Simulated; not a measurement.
System: SrO, space group P6_3mc (No. 186).

The given structure:
```
CELL_PARAMETERS angstrom
4.27547 0.00000 0.00000
-2.13773 3.70266 0.00000
0.00000 0.00000 5.15559
ATOMIC_POSITIONS crystal
Sr 0.33333 0.66667 0.93813
Sr 0.66667 0.33333 0.43813
O 0.33333 0.66667 0.43687
O 0.66667 0.33333 0.93687
```

Computed with an electronic-structure code: deformation of a crystal at fixed volume, lengths along the axis scaled against those across it, fractional coordinates fixed, by plane-wave density functional theory with PAW datasets, free energies less that of the undisturbed cell, pressure positive in compression; scalar-relativistic. Level: PBE, no spin polarisation.

wave cutoff 420 eV; k mesh 9×9×6; occupations Gaussian; smearing width 0.05 eV; k shift (0, 0, 0) (mesh steps); start as given; path axial; axis direction (0, 0, 1) (Cartesian unit vector).

What does the calculation give for the energy change and pressure against relative axial ratio? The relative axial ratio takes the values 0.85, 0.92, 1.00, 1.10, 1.20.

The energy change is 154 meV/atom at relative axial ratio 0.85 and 119 meV/atom at 1.20; the lowest computed point is at relative axial ratio 1.00 (0 meV/atom), and no other minimum shows among the points. The pressure goes from 6.639 GPa at relative axial ratio 0.85 to 4.771 GPa at 1.20, not monotonically, with a low of 0.897 GPa at 1.00.

```csv
axial ratio relative to the start,energy change (meV/atom),pressure (GPa)
0.85,154,6.639
0.92,36,2.533
1.00,0,0.897
1.10,33,1.783
1.20,119,4.771
```

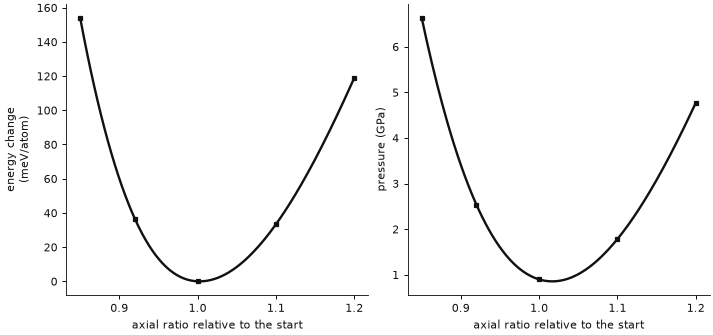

Note: odd k mesh can miss points on the zone edge; reference crystal is not relaxed; the atomic fractions, and in a volume scan the shape, are frozen while scaling, which makes layered, chain and framework solids too stiff.

Run times: 5 of the runs behind this (PBE single point; inputs of 4 atoms) took 13 to 20 s of wall time each (median 14 s), on one thread of Arm Neoverse N1. Launch command: `dft run input.yaml --threads 1 --pin off --max-ram 1228MiB --backend cpu --events-out ev --progress --plain --runs-dir out`. The hosts were shared, and the program was a development build.
